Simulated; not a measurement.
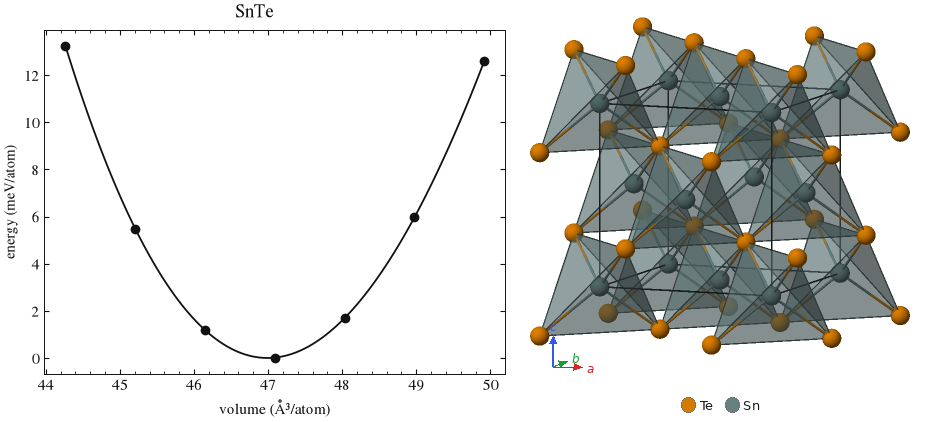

The figure shows the energy against volume for SnTe, space group F-43m (No. 216). The conventional cell is drawn beside the plot.

Starting cell:
```xyz
2
Lattice="0.0000 3.6111 3.6111 3.6111 0.0000 3.6111 3.6111 3.6111 0.0000" Properties=species:S:1:pos:R:3 pbc="T T T"
Te    1.8056    1.8056    1.8056
Sn    0.0000    0.0000    0.0000
```

Calculation: plane-wave DFT, no spin polarisation; energies at scaled volumes of the given cell, shape and fractions fixed, counted from the fit's minimum, third-order Birch-Murnaghan fit. Level: PBE.

k mesh 7×7×7; occupations Fermi–Dirac; smearing width 0.05 eV; potentials built-in PAW; wave cutoff 420 eV; density cutoff 1680 eV.

From this curve and the settings, what does the calculation give for the pressure at the same points?

The pressure falls from 1.63 GPa at volume 44.27 Å³/atom to −1.31 GPa at 49.92 Å³/atom, and changes sign near 47.00 Å³/atom.

```json
{"volume (Å³/atom)": "44.27", "pressure (GPa)": "1.63"}
{"volume (Å³/atom)": "45.21", "pressure (GPa)": "1.02"}
{"volume (Å³/atom)": "46.15", "pressure (GPa)": "0.46"}
{"volume (Å³/atom)": "47.09", "pressure (GPa)": "-0.05"}
{"volume (Å³/atom)": "48.03", "pressure (GPa)": "-0.51"}
{"volume (Å³/atom)": "48.97", "pressure (GPa)": "-0.93"}
{"volume (Å³/atom)": "49.92", "pressure (GPa)": "-1.31"}
```

The PBE equation of state behind this (2 atoms in its input) took 13 s of wall time on 2 threads of Arm Neoverse V2. The host was shared, so the time is rough. The program was a development build.
